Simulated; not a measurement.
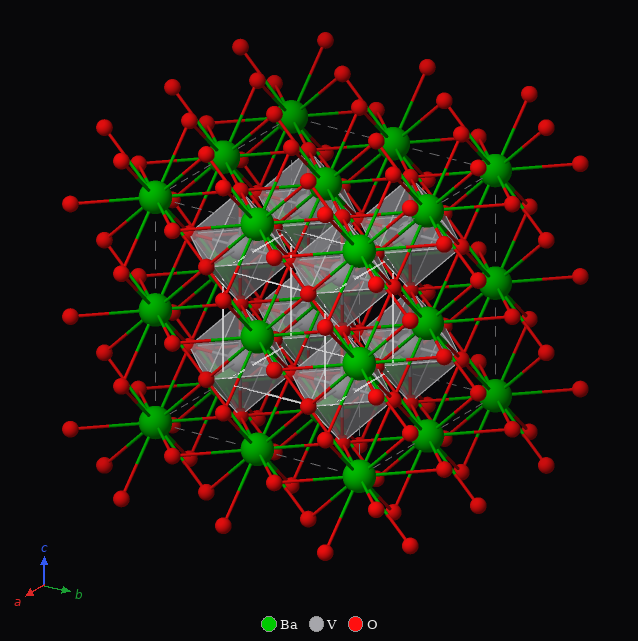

We look at a polyhedral model of the crystal from a general direction. Solid lines give the conventional unit cell, repeated here 2×2×2 times. A few atoms beyond the faces are included.

Edges and angles: a = 3.70 Å, b = 3.70 Å, c = 3.70 Å, α = 90.00°, β = 90.00°, γ = 90.00°.

The composition is BaVO$_{3}$.

**Determine the space group.**

Pm-3m (No. 221), with Ba on 1a, V on 1b and O on 3c.

**What structure family is shown?**

Cubic perovskite.

**Identify the polyhedra and their connectivity.**

The polyhedra are VO6 octahedra; they share corners.

It goes back to a structure listed in the Materials Project. Earlier steps of the study may have refined or changed the cell and positions. A calculation with the program used it as input.

At this level of theory the cell isn't at rest (compressed, at 53 GPa), so its distances can differ from those at equilibrium, the more so the softer the solid.

Cost: the PBE single point behind this (5 atoms in its input) took 40 s (wall time) on one thread of Arm Neoverse N1, with a peak memory of 0.41 GiB. The host was shared, and the program was a development build.
